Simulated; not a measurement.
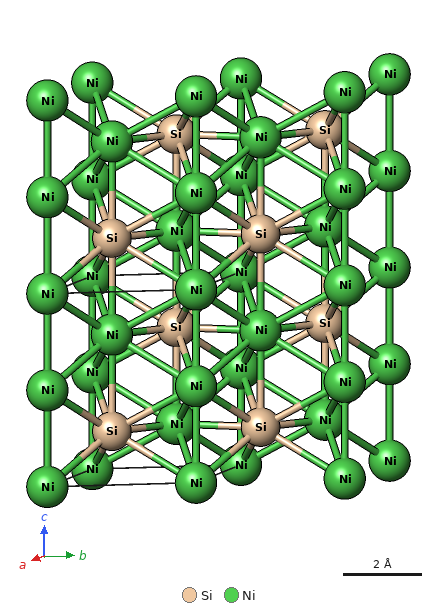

Reference structure: crystalline SiNi₂ (set up in P6_3/mmc). The picture is a ball-and-stick view of the cell of the calculation, repeated 1 × 2 × 2 with one cell outlined, seen slightly off an axis.

Level of theory: DFT PBE, scalar-relativistic, plane waves, PAW. (plane-wave cutoff 420 eV; k-point mesh 12 × 12 × 8; occupations gaussian; smearing width 0.1 eV; no spin polarisation)

Change: Uniaxial strain along c, +6.0 %, is applied. The a and b axes and the atoms are relaxed.

Predict the response.

Energy change: +26.9 meV per atom. The pressure goes from 0.0 to −3.9 GPa. The principal stresses (compression positive) are −11.9 GPa along c and none across it. The drawn cell changes as follows: a = b 3.912 → 3.865 Å (−1.2 %), c 4.991 → 5.291 Å (+6.0 %); the volume changes by +3.5 %. No atom moves by more than 0.005 Å relative to the cell. Among the bonded contacts that change: Ni–Si 2.496 → 2.645 Å, Ni–Ni 2.496 → 2.645 Å, Ni–Si 2.259 → 2.231 Å, Ni–Si 2.580 → 2.594 Å. The space group stays P6_3/mmc (No. 194).

Drawn alike, the variant:

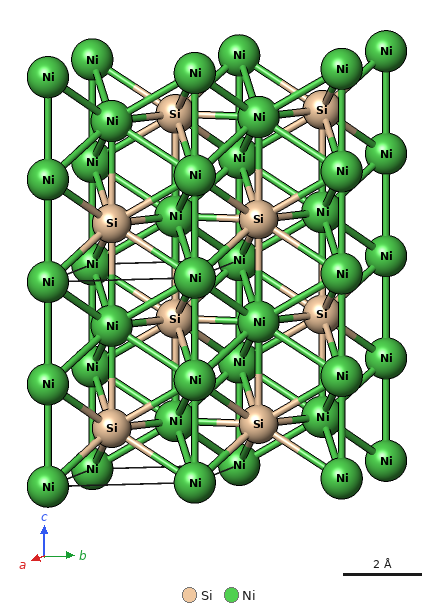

Wall-clock times with 6 atoms in the input, where recorded: PBE single point, 16 s on one thread of Intel Xeon Platinum 8259CL (Skylake/Cascade Lake); PBE cell relaxation, 82 s on one thread of Intel Xeon 6975P-C (Granite Rapids). The times give a sense of scale, and aren't a controlled comparison. The hosts were shared, so the times are rough. The program was a development build.
